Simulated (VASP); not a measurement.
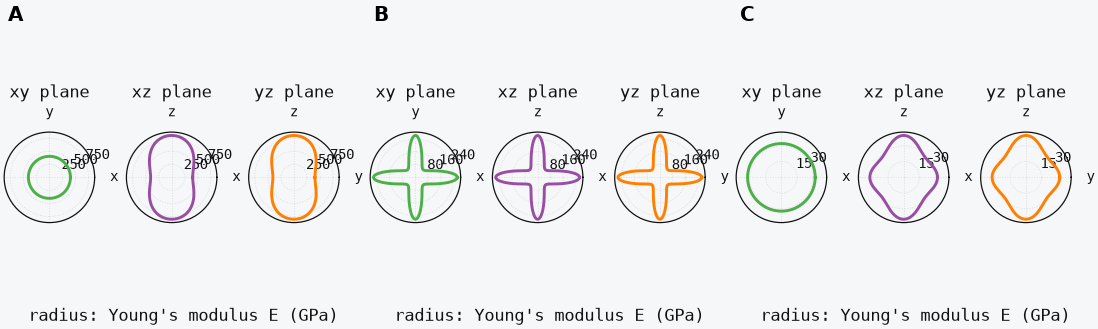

Each panel shows the Young's modulus as a function of direction in the xy, xz and yz planes for one of these solids: MgTe, P6_3mc (No. 186), 33.4 Å³/atom; TaN, P6_3/mmc (No. 194), 10.6 Å³/atom; YS, Fm-3m (No. 225), 20.4 Å³/atom.

Calculation (VASP 6.6.1): plane-wave DFT, no spin polarisation; elastic constants in Voigt order on the axes of the given cell. Level: PBEsol.

Match the panels to the solids.

A is TaN (E along x, y, z: 403, 403, 802 GPa); B is YS (E along x, y, z: 262, 262, 262 GPa); C is MgTe (E along x, y, z: 32.2, 32.2, 39.9 GPa).

Run times: 3 timed runs behind this (PBEsol elastic-constant) took 8 to 13 min of wall time each, on one MPI rank of various AMD EPYC and Intel Xeon processors. Shared hosts.
